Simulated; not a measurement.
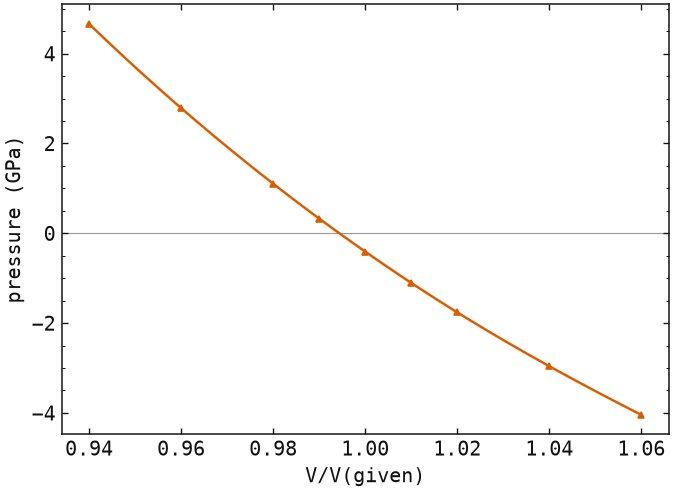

Plotted: pressure against V/V(given) for LuTe, space group Fm-3m (No. 225).

Cell as given: a = 4.215 Å, b = 4.215 Å, c = 4.215 Å, α = 60.00°, β = 60.00°, γ = 60.00°; 2 atoms.

Method: periodic Kohn-Sham DFT of a crystal at fixed atoms, scaled to the stated factor times the given cell; pressure positive in compression. Level: PBEsol.

- method: frozen-core PAW
- relativity: scalar
- k mesh: 12×12×12
- occupations: Fermi–Dirac
- smearing width: 0.03 eV
- wave cutoff: 420 eV
- PAW set: soft_2

V(given) is 26.48 Å³/atom.

Give the values behind the plot as a table.

```csv
V/V(given),pressure (GPa)
0.94,4.661
0.96,2.787
0.98,1.103
0.99,0.326
1.00,-0.409
1.01,-1.106
1.02,-1.762
1.04,-2.961
1.06,-4.046
```

Caveats: PAW files made with PBE; no spin-orbit coupling on heavy atoms.

Time and hardware: 9 timed runs behind this (inputs of 2 atoms) needed 6.2 to 19 s of wall time each (median 7.2 s), on one thread of Arm Neoverse V2. The hosts were shared, so the times are rough. The program was a development build.
